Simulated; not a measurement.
## Geometry relaxation, with input and output: SnO2 (part 2 of 2)

The same run, continued: SnO2 (Pnma, 12 atoms in the cell); DFT r2SCAN, scalar-relativistic, plane waves, PAW; cutoff 500 eV, 6×8×4 k-mesh, Gaussian smearing of 0.02 eV. The structure derives from a Materials Project entry. The run did not end well.

Geometry of the input (Å; fractional positions):
```
5.2280  0.0000  0.0000
0.0000  3.5181  0.0000
0.0000  0.0000  7.1848
Sn 0.7660  0.2500  0.4163
Sn 0.2340  0.7500  0.5837
Sn 0.7340  0.7500  0.9163
Sn 0.2660  0.2500  0.0837
O  0.4714  0.7500  0.1331
O  0.6172  0.7500  0.6137
O  0.5286  0.2500  0.8669
O  0.3828  0.2500  0.3863
O  0.0286  0.2500  0.6331
O  0.8828  0.2500  0.1137
O  0.1172  0.7500  0.8863
O  0.9714  0.7500  0.3669
```

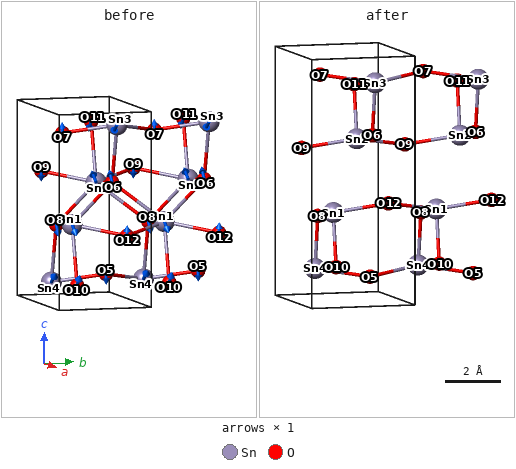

Before (left) and after (right) the relaxation, at one scale (ball-and-stick view of the cell of the calculation, repeated 1 × 2 × 1, seen slightly off an axis). The blue arrows give the displacements (without the part carried along by the change of the cell), at true length. The run was cut off at its time limit before the relaxation converged, so the last structure is only a point on the way. Over 12 geometry steps the energy falls by 58.6 meV per atom. The largest force component goes from 0.026 to 0.35 eV/Å. Pressure: −0.18 GPa at the start and −0.89 GPa at the end. The line search rejected the trial step at point 5 (counted from 0) and went back. The largest moves relative to the cell, 0.65 Å, are those of Sn1, Sn2, Sn3 and Sn4. By element the largest moves are Sn 0.65 Å, O 0.55 Å. The volume changes by +24.7 %, with a 5.228 → 4.572 Å (−12.5 %), b 3.518 → 3.940 Å (+12.0 %), c 7.185 → 9.147 Å (+27.3 %). Among the contacts that change: Sn1–O6 2.390 → 3.620 Å, Sn1–O10 2.258 → 2.001 Å, Sn1–O12 2.091 → 2.042 Å, Sn1–O8 2.015 → 1.967 Å. Near contacts open: Sn1–O6 (2.39 → 3.62 Å), Sn2–O8 (2.39 → 3.62 Å), Sn3–O10 (2.39 → 3.62 Å), Sn4–O11 (2.39 → 3.62 Å). Among the angles that change: Sn4–O5–Sn4 114.5° → 149.4°, O5–Sn4–O5 114.5° → 149.4°, O7–Sn4–O8 122.9° → 152.0°. The space group stays Pnma (No. 62). (Atoms are counted from 1 in the order of the input.)

```
preconditioner: auto → Resta (q_TF=auto, 2.527 Å⁻¹)  ε∞=3.2  [insulator: Δε(μ)=2.144 eV  Ē_g=20.122 eV  σ=0.020 eV  W_gap=1.00  n_scr=50 (ndim 8)  ℏωp=29.5 eV  f_vac=0.131  D(μ)=0.00/eV (n_scr^D=0)  ε∞_Penn≈3.2]
Step cancelled. What follows is not a result of the run: it is the report of the last solve that finished, which converged after 7 SCF iterations.
Free energy (F): -28701.701261 eV
Harris-Foulkes:  -28701.701260 eV  (|F-HF|=8.17e-7)
Internal energy: -28701.701261 eV  (E = F + TS)
E sigma→0 (E₀):  -28701.701261 eV
Fermi energy:    7.612016 eV
--- Per-component energies (eV) ---
  E_band       = -530.094194
  E_kinetic    = 2169.960474
  E_local      = -7037.346094  (includes V_loc(G=0)·N_el)
  E_nonlocal   = 259.435841
  E_hartree    = 3535.657661
  E_xc         = -2072.143487
  E_vxc        = -1247.065457  (∫ρ·V_xc dr)
  E_paw        = -17966.419271  (= ΣΔE_a)
  E_vpaw       = -1826.132705  (= ΣTr[D̂ρ^β])
  E_aug_tail   = 0.020955  (compensation charges beyond the density's cutoff)
  E_vtau       = 79.726860  (kinetic-family band-sum trace: ∫τ·v_τ [+ j·A + Jᵃ·Aᵃ] dr)
  E_ewald      = -7593.553093
  E_core_change = 2.685752  (= ΣΔE_core)
  E_smearing   = -0.000000  (= −TS)
  E_closure    = -0.000000  (closes the sum)
  Σ components = -28701.701261   (vs F -28701.701261, Δ=0.00e0)
--- Forces (eV/Å), atoms counted from 1 ---
  atom   1  Sn     0.34966718     0.00000000    -0.25696793
  atom   2  Sn    -0.34966718    -0.00000000     0.25696793
  atom   3  Sn    -0.34966718     0.00000000    -0.25696793
  atom   4  Sn     0.34966718    -0.00000000     0.25696793
  atom   5  O      0.08358255     0.00000000    -0.11440378
  atom   6  O      0.33109729    -0.00000000     0.01441821
  atom   7  O     -0.08358255    -0.00000000     0.11440378
  atom   8  O     -0.33109729     0.00000000    -0.01441821
  atom   9  O     -0.08358255     0.00000000    -0.11440378
  atom  10  O     -0.33109729     0.00000000     0.01441821
  atom  11  O      0.33109729    -0.00000000    -0.01441821
  atom  12  O      0.08358255    -0.00000000     0.11440378
  max |Σ_I F_I| component: 2.08e-16 eV/Å
--- Stress (GPa, compression-positive) ---
       -2.749000       0.000000      -0.000000
        0.000000       2.346524       0.000000
       -0.000000       0.000000      -2.476511
  P = ⅓ Tr σ = -0.9597 GPa (-9.597 kbar)
--- Band table (eV; the first three rows and the last of 60) ---
  k-point 0: bands = ["-14.8886", "-14.7776", "-14.6599", "-14.5908", "-14.5040", "-14.3261", "-13.8501", "-13.8196", "-13.7272", "-13.7142", "-13.7116", "-13.6844", "-13.6264", "-13.6059", "-13.5949", "-13.5793", "-13.5632", "-13.5372", "-13.4923", "-13.4586", "-12.5395", "-11.7450", "-11.6207", "-10.0874", "-9.5759", "-9.2100", "-9.1322", "-8.9495", "0.7999", "1.2485", "1.5713", "1.6289", "2.2366", "2.2822", "2.5933", "3.1425", "3.1598", "3.3378", "3.7169", "4.2352", "4.2491", "4.6823", "4.7410", "4.7886", "5.7035", "5.8440", "5.9381", "6.1071", "6.1813", "6.1932", "6.2372", "6.3774", "8.7590", "11.3512", "11.3711", "12.4285", "14.4009", "15.1917", "16.3417", "16.9356", "17.4712", "18.1111", "18.2522", "18.3872"]
  k-point 1: bands = ["-14.8781", "-14.8047", "-14.6436", "-14.5703", "-14.5064", "-14.3613", "-13.8353", "-13.8047", "-13.7254", "-13.7244", "-13.7162", "-13.6929", "-13.6229", "-13.6017", "-13.5846", "-13.5754", "-13.5649", "-13.5327", "-13.4865", "-13.4628", "-12.5020", "-12.0867", "-11.2077", "-10.3022", "-9.4706", "-9.2434", "-9.0975", "-8.9686", "0.8633", "1.2947", "1.3454", "1.5599", "2.2719", "2.4429", "2.8031", "2.9676", "3.2530", "3.5484", "3.6432", "3.9776", "4.0800", "4.4315", "4.8956", "5.1570", "5.6973", "5.8049", "5.9734", "6.0143", "6.0633", "6.1415", "6.2765", "6.3636", "9.1343", "10.7578", "11.7704", "12.3425", "14.4666", "15.6278", "15.7697", "16.9648", "17.4773", "17.7319", "18.2759", "18.5452"]
  k-point 2: bands = ["-14.8479", "-14.8479", "-14.6018", "-14.6018", "-14.4405", "-14.4405", "-13.8060", "-13.8060", "-13.7209", "-13.7209", "-13.7191", "-13.7191", "-13.6136", "-13.6136", "-13.5695", "-13.5695", "-13.5451", "-13.5451", "-13.4739", "-13.4739", "-12.3624", "-12.3624", "-10.7266", "-10.7266", "-9.3347", "-9.3347", "-9.0250", "-9.0250", "1.0512", "1.0512", "1.4164", "1.4164", "2.3705", "2.3705", "3.1855", "3.1855", "3.4350", "3.4350", "3.4557", "3.4557", "4.2362", "4.2362", "5.1885", "5.1885", "5.6809", "5.6809", "5.9773", "5.9773", "6.0557", "6.0557", "6.3251", "6.3251", "9.9380", "9.9380", "12.1037", "12.1037", "14.9564", "14.9564", "16.4144", "16.4144", "17.5260", "17.5260", "18.3674", "18.3674"]
  k-point 59: bands = ["-14.3783", "-14.3783", "-14.3783", "-14.3783", "-14.0781", "-14.0781", "-14.0781", "-14.0781", "-13.7391", "-13.7391", "-13.7391", "-13.7391", "-13.6201", "-13.6201", "-13.6201", "-13.6201", "-13.5219", "-13.5219", "-13.5219", "-13.5219", "-11.0725", "-11.0725", "-11.0725", "-11.0725", "-10.2661", "-10.2661", "-10.2661", "-10.2661", "-0.5598", "-0.5598", "-0.5598", "-0.5598", "3.1845", "3.1845", "3.1845", "3.1845", "4.4702", "4.4702", "4.4702", "4.4702", "5.3877", "5.3877", "5.3877", "5.3877", "5.6447", "5.6447", "5.6447", "5.6447", "6.4648", "6.4648", "6.4648", "6.4648", "13.4976", "13.4976", "13.4976", "13.4976", "15.1132", "15.1132", "15.1132", "15.1132", "15.7738", "15.7738", "15.7738", "15.7738"]
End of that report.
Error: SIGTERM received: cancelled by the caller after 1 completed SCF iterations
```

Trajectory as extended XYZ (Å, eV, eV/Å), 13 frames, from step=1 to step=13
```
12
Lattice="5.2280 0.0000 0.0000 0.0000 3.5181 0.0000 0.0000 0.0000 7.1848" Properties=species:S:1:pos:R:3:forces:R:3 step=1 energy=-28700.99809 pressure_GPa=-0.18
Sn    4.0049    0.8795    2.9909    0.0236   0.0000  -0.0172
Sn    1.2231    2.6386    4.1939   -0.0236   0.0000   0.0172
Sn    3.8371    2.6386    6.5833   -0.0236   0.0000  -0.0172
Sn    1.3909    0.8795    0.6015    0.0236   0.0000   0.0172
O     2.4646    2.6386    0.9566   -0.0057   0.0000  -0.0255
O     3.2269    2.6386    4.4091   -0.0133   0.0000   0.0153
O     2.7634    0.8795    6.2282    0.0057   0.0000   0.0255
O     2.0011    0.8795    2.7758    0.0133   0.0000  -0.0153
O     0.1494    0.8795    4.5490    0.0057   0.0000  -0.0255
O     4.6151    0.8795    0.8166    0.0133   0.0000   0.0153
O     0.6129    2.6386    6.3682   -0.0133   0.0000  -0.0153
O     5.0786    2.6386    2.6358   -0.0057   0.0000   0.0255
12
Lattice="5.2266 0.0000 0.0000 0.0000 3.5188 0.0000 0.0000 0.0000 7.1845" Properties=species:S:1:pos:R:3:forces:R:3 step=2 energy=-28700.99847 pressure_GPa=-0.03
Sn    4.0046    0.8797    2.9898    0.0103   0.0000  -0.0210
Sn    1.2220    2.6391    4.1947   -0.0103   0.0000   0.0210
Sn    3.8352    2.6391    6.5820   -0.0103   0.0000  -0.0210
Sn    1.3913    0.8797    0.6024    0.0103   0.0000   0.0210
O     2.4636    2.6391    0.9550   -0.0027   0.0000  -0.0064
O     3.2252    2.6391    4.4094   -0.0102   0.0000   0.0221
O     2.7630    0.8797    6.2294    0.0027   0.0000   0.0064
O     2.0014    0.8797    2.7751    0.0102   0.0000  -0.0221
O     0.1497    0.8797    4.5472    0.0027   0.0000  -0.0064
O     4.6147    0.8797    0.8172    0.0102   0.0000   0.0221
O     0.6119    2.6391    6.3673   -0.0102   0.0000  -0.0221
O     5.0769    2.6391    2.6372   -0.0027   0.0000   0.0064
12
Lattice="5.2206 0.0000 0.0000 0.0000 3.5241 0.0000 0.0000 0.0000 7.1870" Properties=species:S:1:pos:R:3:forces:R:3 step=3 energy=-28700.99944 pressure_GPa=0.23
Sn    4.0031    0.8810    2.9867   -0.0081   0.0000  -0.0263
Sn    1.2175    2.6431    4.2003    0.0081   0.0000   0.0263
Sn    3.8278    2.6431    6.5802    0.0081   0.0000  -0.0263
Sn    1.3928    0.8810    0.6068   -0.0081   0.0000   0.0263
O     2.4597    2.6431    0.9504    0.0039   0.0000   0.0271
O     3.2184    2.6431    4.4152   -0.0080   0.0000   0.0197
O     2.7609    0.8810    6.2366   -0.0039   0.0000  -0.0271
O     2.0022    0.8810    2.7717    0.0080   0.0000  -0.0197
O     0.1506    0.8810    4.5439   -0.0039   0.0000   0.0271
O     4.6125    0.8810    0.8218    0.0080   0.0000   0.0197
O     0.6081    2.6431    6.3652   -0.0080   0.0000  -0.0197
O     5.0700    2.6431    2.6431    0.0039   0.0000  -0.0271
12
Lattice="5.2090 0.0000 0.0000 0.0000 3.5383 0.0000 0.0000 0.0000 7.1946" Properties=species:S:1:pos:R:3:forces:R:3 step=4 energy=-28701.00093 pressure_GPa=0.43
Sn    4.0010    0.8846    2.9801   -0.0228   0.0000  -0.0278
Sn    1.2081    2.6538    4.2145    0.0228   0.0000   0.0278
Sn    3.8126    2.6538    6.5774    0.0228   0.0000  -0.0278
Sn    1.3964    0.8846    0.6172   -0.0228   0.0000   0.0278
O     2.4531    2.6538    0.9434    0.0159   0.0000   0.0499
O     3.2042    2.6538    4.4281    0.0022   0.0000   0.0172
O     2.7559    0.8846    6.2511   -0.0159   0.0000  -0.0499
O     2.0048    0.8846    2.7665   -0.0022   0.0000  -0.0172
O     0.1514    0.8846    4.5407   -0.0159   0.0000   0.0499
O     4.6093    0.8846    0.8308   -0.0022   0.0000   0.0172
O     0.5997    2.6538    6.3637    0.0022   0.0000  -0.0172
O     5.0576    2.6538    2.6538    0.0159   0.0000  -0.0499
12
Lattice="5.1497 0.0000 0.0000 0.0000 3.6075 0.0000 0.0000 0.0000 7.2930" Properties=species:S:1:pos:R:3:forces:R:3 step=5 energy=-28701.01254 pressure_GPa=0.30
Sn    3.9936    0.9019    2.9685   -0.0011   0.0000  -0.0252
Sn    1.1561    2.7057    4.3245    0.0011   0.0000   0.0252
Sn    3.7310    2.7057    6.6150    0.0011   0.0000  -0.0252
Sn    1.4187    0.9019    0.6780   -0.0011   0.0000   0.0252
O     2.4320    2.7057    0.9259    0.0000   0.0000  -0.0325
O     3.1324    2.7057    4.5273    0.0108   0.0000  -0.0043
O     2.7177    0.9019    6.3671    0.0000   0.0000   0.0325
O     2.0173    0.9019    2.7656   -0.0108   0.0000   0.0043
O     0.1428    0.9019    4.5724    0.0000   0.0000  -0.0325
O     4.5922    0.9019    0.8808   -0.0108   0.0000  -0.0043
O     0.5576    2.7057    6.4121    0.0108   0.0000   0.0043
O     5.0069    2.7057    2.7206    0.0000   0.0000   0.0325
12
Lattice="5.0682 0.0000 0.0000 0.0000 3.7100 0.0000 0.0000 0.0000 7.3557" Properties=species:S:1:pos:R:3:forces:R:3 step=6 energy=-28700.99394 pressure_GPa=3.21 accepted=F
Sn    3.9711    0.9275    2.9271    0.4452   0.0000   0.3592
Sn    1.0972    2.7825    4.4286   -0.4452   0.0000  -0.3592
Sn    3.6313    2.7825    6.6049   -0.4452   0.0000   0.3592
Sn    1.4369    0.9275    0.7508    0.4452   0.0000  -0.3592
O     2.3893    2.7825    0.8791   -0.0509   0.0000   0.1720
O     3.0455    2.7825    4.6183   -0.0406   0.0000  -0.3008
O     2.6790    0.9275    6.4766    0.0509   0.0000  -0.1720
O     2.0228    0.9275    2.7374    0.0406   0.0000   0.3008
O     0.1448    0.9275    4.5569    0.0509   0.0000   0.1720
O     4.5569    0.9275    0.9405    0.0406   0.0000  -0.3008
O     0.5114    2.7825    6.4152   -0.0406   0.0000   0.3008
O     4.9234    2.7825    2.7988   -0.0509   0.0000  -0.1720
12
Lattice="5.1228 0.0000 0.0000 0.0000 3.6577 0.0000 0.0000 0.0000 7.3443" Properties=species:S:1:pos:R:3:forces:R:3 step=7 energy=-28701.02877 pressure_GPa=0.47
Sn    3.9979    0.9144    2.9616    0.0148   0.0000  -0.0426
Sn    1.1248    2.7433    4.3827   -0.0148   0.0000   0.0426
Sn    3.6862    2.7433    6.6338   -0.0148   0.0000  -0.0426
Sn    1.4365    0.9144    0.7105    0.0148   0.0000   0.0426
O     2.4170    2.7433    0.9060   -0.0161   0.0000   0.0440
O     3.0930    2.7433    4.5794   -0.0368   0.0000   0.0337
O     2.7058    0.9144    6.4383    0.0161   0.0000  -0.0440
O     2.0298    0.9144    2.7649    0.0368   0.0000  -0.0337
O     0.1444    0.9144    4.5781    0.0161   0.0000   0.0440
O     4.5911    0.9144    0.9073    0.0368   0.0000   0.0337
O     0.5316    2.7433    6.4370   -0.0368   0.0000  -0.0337
O     4.9784    2.7433    2.7662   -0.0161   0.0000  -0.0440
12
Lattice="5.0647 0.0000 0.0000 0.0000 3.7457 0.0000 0.0000 0.0000 7.4797" Properties=species:S:1:pos:R:3:forces:R:3 step=8 energy=-28701.08217 pressure_GPa=1.96
Sn    4.0075    0.9364    2.9592    0.2056   0.0000   0.1141
Sn    1.0573    2.8093    4.5205   -0.2056   0.0000  -0.1141
Sn    3.5896    2.8093    6.6991   -0.2056   0.0000   0.1141
Sn    1.4751    0.9364    0.7806    0.2056   0.0000  -0.1141
O     2.3870    2.8093    0.8734   -0.0565   0.0000   0.0946
O     3.0044    2.8093    4.7131   -0.0271   0.0000  -0.1107
O     2.6778    0.9364    6.6063    0.0565   0.0000  -0.0946
O     2.0603    0.9364    2.7666    0.0271   0.0000   0.1107
O     0.1454    0.9364    4.6133    0.0565   0.0000   0.0946
O     4.5927    0.9364    0.9732    0.0271   0.0000  -0.1107
O     0.4721    2.8093    6.5065   -0.0271   0.0000   0.1107
O     4.9193    2.8093    2.8664   -0.0565   0.0000  -0.0946
12
Lattice="5.0216 0.0000 0.0000 0.0000 3.8288 0.0000 0.0000 0.0000 7.7492" Properties=species:S:1:pos:R:3:forces:R:3 step=9 energy=-28701.20311 pressure_GPa=1.77
Sn    4.0452    0.9572    3.0113    0.3430   0.0000   0.2704
Sn    0.9764    2.8716    4.7378   -0.3430   0.0000  -0.2704
Sn    3.4872    2.8716    6.8859   -0.3430   0.0000   0.2704
Sn    1.5344    0.9572    0.8633    0.3430   0.0000  -0.2704
O     2.3598    2.8716    0.8413   -0.1007   0.0000   0.1209
O     2.9111    2.8716    4.9435   -0.0611   0.0000  -0.2377
O     2.6619    0.9572    6.9078    0.1007   0.0000  -0.1209
O     2.1105    0.9572    2.8056    0.0611   0.0000   0.2377
O     0.1510    0.9572    4.7159    0.1007   0.0000   0.1209
O     4.6213    0.9572    1.0690    0.0611   0.0000  -0.2377
O     0.4003    2.8716    6.6802   -0.0611   0.0000   0.2377
O     4.8706    2.8716    3.0332   -0.1007   0.0000  -0.1209
12
Lattice="5.0027 0.0000 0.0000 0.0000 3.8666 0.0000 0.0000 0.0000 8.0992" Properties=species:S:1:pos:R:3:forces:R:3 step=10 energy=-28701.34549 pressure_GPa=-1.12
Sn    4.1013    0.9666    3.1261    0.1657   0.0000  -0.2925
Sn    0.9015    2.8999    4.9731   -0.1657   0.0000   0.2925
Sn    3.4028    2.8999    7.1757   -0.1657   0.0000  -0.2925
Sn    1.5999    0.9666    0.9235    0.1657   0.0000   0.2925
O     2.3387    2.8999    0.8322    0.0123   0.0000  -0.0300
O     2.8369    2.8999    5.2091   -0.0468   0.0000   0.2000
O     2.6640    0.9666    7.2670   -0.0123   0.0000   0.0300
O     2.1659    0.9666    2.8901    0.0468   0.0000  -0.2000
O     0.1627    0.9666    4.8818   -0.0123   0.0000  -0.0300
O     4.6672    0.9666    1.1595    0.0468   0.0000   0.2000
O     0.3355    2.8999    6.9397   -0.0468   0.0000  -0.2000
O     4.8400    2.8999    3.2174    0.0123   0.0000   0.0300
12
Lattice="4.8949 0.0000 0.0000 0.0000 3.9164 0.0000 0.0000 0.0000 8.4585" Properties=species:S:1:pos:R:3:forces:R:3 step=11 energy=-28701.47409 pressure_GPa=-0.70
Sn    4.1050    0.9791    3.2203    0.2648   0.0000  -0.0957
Sn    0.7899    2.9373    5.2382   -0.2648   0.0000   0.0957
Sn    3.2373    2.9373    7.4495   -0.2648   0.0000  -0.0957
Sn    1.6576    0.9791    1.0089    0.2648   0.0000   0.0957
O     2.2899    2.9373    0.8112    0.0217   0.0000   0.0149
O     2.7196    2.9373    5.5030    0.0221   0.0000   0.0877
O     2.6049    0.9791    7.6472   -0.0217   0.0000  -0.0149
O     2.1752    0.9791    2.9554   -0.0221   0.0000  -0.0877
O     0.1575    0.9791    5.0404   -0.0217   0.0000   0.0149
O     4.6226    0.9791    1.2738   -0.0221   0.0000   0.0877
O     0.2722    2.9373    7.1847    0.0221   0.0000  -0.0877
O     4.7373    2.9373    3.4180    0.0217   0.0000  -0.0149
12
Lattice="4.7700 0.0000 0.0000 0.0000 3.9464 0.0000 0.0000 0.0000 8.8048" Properties=species:S:1:pos:R:3:forces:R:3 step=12 energy=-28701.55996 pressure_GPa=-0.23
Sn    4.1104    0.9866    3.3123    0.2544   0.0000   0.3192
Sn    0.6596    2.9598    5.4924   -0.2544   0.0000  -0.3192
Sn    3.0446    2.9598    7.7147   -0.2544   0.0000   0.3192
Sn    1.7254    0.9866    1.0900    0.2544   0.0000  -0.3192
O     2.2495    2.9598    0.8036    0.0459   0.0000  -0.0268
O     2.5930    2.9598    5.7869    0.0639   0.0000  -0.2310
O     2.5205    0.9866    8.0012   -0.0459   0.0000   0.0268
O     2.1770    0.9866    3.0178   -0.0639   0.0000   0.2310
O     0.1355    0.9866    5.2060   -0.0459   0.0000  -0.0268
O     4.5620    0.9866    1.3845   -0.0639   0.0000  -0.2310
O     0.2080    2.9598    7.4202    0.0639   0.0000   0.2310
O     4.6345    2.9598    3.5988    0.0459   0.0000   0.0268
12
Lattice="4.5723 0.0000 0.0000 0.0000 3.9404 0.0000 0.0000 0.0000 9.1471" Properties=species:S:1:pos:R:3:forces:R:3 step=13 energy=-28701.70126 pressure_GPa=-0.89
Sn    4.0379    0.9851    3.4385    0.3497   0.0000  -0.2570
Sn    0.5344    2.9553    5.7086   -0.3497   0.0000   0.2570
Sn    2.8206    2.9553    8.0121   -0.3497   0.0000  -0.2570
Sn    1.7517    0.9851    1.1351    0.3497   0.0000   0.2570
O     2.1858    2.9553    0.8167    0.0836   0.0000  -0.1144
O     2.4735    2.9553    6.0411    0.3311   0.0000   0.0144
O     2.3865    0.9851    8.3305   -0.0836   0.0000   0.1144
O     2.0988    0.9851    3.1060   -0.3311   0.0000  -0.0144
O     0.1003    0.9851    5.3902   -0.0836   0.0000  -0.1144
O     4.3849    0.9851    1.4676   -0.3311   0.0000   0.0144
O     0.1873    2.9553    7.6796    0.3311   0.0000  -0.0144
O     4.4720    2.9553    3.7569    0.0836   0.0000   0.1144
```

Outcome

```tsv
quantity	value
outcome	stopped at the time limit
space group (tolerance 0.01 Å)	Pnma (62)
final cell	a = 4.572 Å, b = 3.940 Å, c = 9.147 Å, α = 90.00°, β = 90.00°, γ = 90.00°
wall time	8.4 min (CPU time 16 min)
peak memory	1 GiB
```

What went wrong

The run was cut off by its time limit, so the output is incomplete.

Hardware: 2 threads of Intel Xeon Platinum 8259CL (Skylake/Cascade Lake). The host was shared with other jobs. The program was a development build.
